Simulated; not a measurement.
Consider LiSi₁₆C₁₆ (cell charge +1, with a compensating background) (cell with a defect).

The calculation's input:

```
crystal:
  lattice:
    - [6.1838730322, 0.0, 0.0]
    - [-3.0919365161, 5.3553911397, 0.0]
    - [0.0, 0.0, 10.1485845858]
  atoms:
    - { symbol: Si, position: [0.1666666667, 0.3333333333, 0.2497908536] }
    - { symbol: Si, position: [0.1666666667, 0.3333333333, 0.7497908536] }
    - { symbol: Si, position: [0.1666666667, 0.8333333333, 0.2497908536] }
    - { symbol: Si, position: [0.1666666667, 0.8333333333, 0.7497908536] }
    - { symbol: Si, position: [0.6666666667, 0.3333333333, 0.2497908536] }
    - { symbol: Si, position: [0.6666666667, 0.3333333333, 0.7497908536] }
    - { symbol: Si, position: [0.6666666667, 0.8333333333, 0.2497908536] }
    - { symbol: Si, position: [0.6666666667, 0.8333333333, 0.7497908536] }
    - { symbol: Si, position: [0.3333333333, 0.1666666667, 0.4997908536] }
    - { symbol: Si, position: [0.3333333333, 0.1666666667, 0.9997908536] }
    - { symbol: Si, position: [0.3333333333, 0.6666666667, 0.4997908536] }
    - { symbol: Si, position: [0.3333333333, 0.6666666667, 0.9997908536] }
    - { symbol: Si, position: [0.8333333333, 0.1666666667, 0.4997908536] }
    - { symbol: Si, position: [0.8333333333, 0.1666666667, 0.9997908536] }
    - { symbol: Si, position: [0.8333333333, 0.6666666667, 0.4997908536] }
    - { symbol: Si, position: [0.8333333333, 0.6666666667, 0.9997908536] }
    - { symbol: C, position: [0.1666666667, 0.3333333333, 0.4377091464] }
    - { symbol: C, position: [0.1666666667, 0.3333333333, 0.9377091464] }
    - { symbol: C, position: [0.1666666667, 0.8333333333, 0.4377091464] }
    - { symbol: C, position: [0.1666666667, 0.8333333333, 0.9377091464] }
    - { symbol: C, position: [0.6666666667, 0.3333333333, 0.4377091464] }
    - { symbol: C, position: [0.6666666667, 0.3333333333, 0.9377091464] }
    - { symbol: C, position: [0.6666666667, 0.8333333333, 0.4377091464] }
    - { symbol: C, position: [0.6666666667, 0.8333333333, 0.9377091464] }
    - { symbol: C, position: [0.3333333333, 0.1666666667, 0.1877091464] }
    - { symbol: C, position: [0.3333333333, 0.1666666667, 0.6877091464] }
    - { symbol: C, position: [0.3333333333, 0.6666666667, 0.1877091464] }
    - { symbol: C, position: [0.3333333333, 0.6666666667, 0.6877091464] }
    - { symbol: C, position: [0.8333333333, 0.1666666667, 0.1877091464] }
    - { symbol: C, position: [0.8333333333, 0.1666666667, 0.6877091464] }
    - { symbol: C, position: [0.8333333333, 0.6666666667, 0.1877091464] }
    - { symbol: C, position: [0.8333333333, 0.6666666667, 0.6877091464] }
    - { symbol: Li, position: [0.0158121757, -0.0042667072, 0.0850446863] }
total_charge: 1
basis:
  ecutwfc: 420
  xc_grid: 2
kpoints:
  mp_grid: { grid: [2, 2, 2], shift: [0.0, 0.0, 0.0] }
hamiltonian:
  xc: pbe
scf:
  occupations: { method: gaussian, width: 0.02 }
output:
  forces: true
  stress: false
  eigenvalues: true
  write_density: true
  write_potential: true
  elf: true
  volumetric_format: npy
relax:
  adjacent_minimum: "off"
  f_tol: 0.02
  max_steps: 60
```

Run with:

```sh
dft run input.yaml --threads 4 --pin off --max-ram 8192MiB --backend cpu --events-out ev --progress --plain --runs-dir out
```

The fields are those of the relaxed geometry.

Computed with DFT PBE, scalar-relativistic, plane waves, PAW.

**What can the converged valence pseudo-density and electron localisation function tell about the bonding?**

Si–C (1.87 Å): the density is about 0.91 e/Å³ at the midpoint; the ELF peaks at about 0.95 between the atoms, as expected for localised, covalent bonding.
Li–C (1.94 Å): ρ is about 0.44 e/Å³ halfway; the ELF peaks at about 0.70 in the valence shell of C, 0.7 Å from its nucleus, and is about 0.55 at the midpoint.
Si–C (1.88 Å): ρ at the midpoint is about 0.89 e/Å³; the ELF peaks at about 0.95 between the atoms; a shared electron pair.
Si–C (1.92 Å): ρ is about 0.83 e/Å³ halfway; the ELF peaks at about 0.95 between the atoms.

**Does the calculation make it a metal, or give it a gap?**

It is gapped, with a Kohn–Sham gap of 2.6 eV at the computed k-points (the band edges may lie off the mesh, which would make the gap smaller).

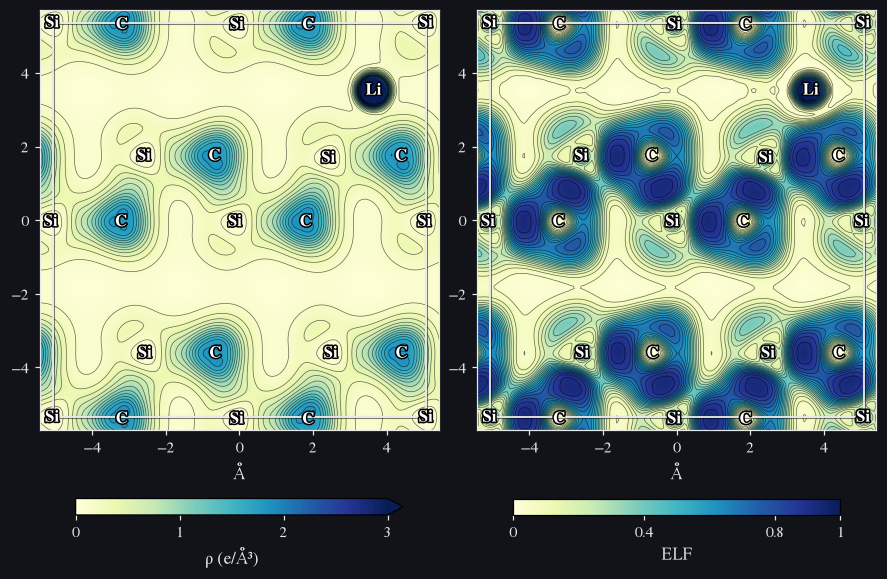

Computed valence pseudo-density and electron localisation function on the (110) plane of the calculation cell, in this order. 

In a PAW calculation such maps are meaningful between the atoms, not at the nuclei.

Time and hardware: a run of the PBE relaxation behind this (33 atoms in its input) took 26 s on 4 threads of Arm Neoverse V2, with a peak memory of 1.1 GiB. The host was shared with other jobs. The program was a development build.
